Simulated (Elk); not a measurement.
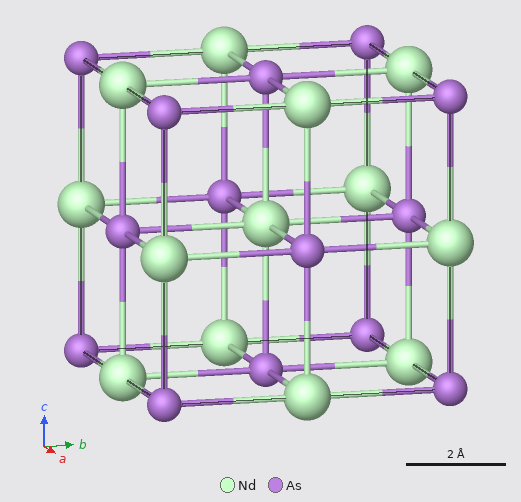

We look at a ball-and-stick model of the crystal slightly off an axis. Lines trace the edges of the conventional unit cell.

Lattice: a = 6.045 Å, b = 6.045 Å, c = 6.045 Å, α = 90.00°, β = 90.00°, γ = 90.00°.

> Find the formula by counting the atoms in the cell.

NdAs. The cell holds 4 Nd, 4 As, counting shared atoms by their share.

> Which of the Bravais lattices applies?

Face-centred cubic.

> Space group?

Fm-3m (No. 225), with Nd on 4b and As on 4a.

The structure comes from a structure listed in the Materials Project. Earlier steps of the study may have refined or changed the cell and positions. It was run through Elk as a DFT input.

The Elk run behind this (2 atoms in its input) took 1.9 min of wall time on one thread (processor not recorded).
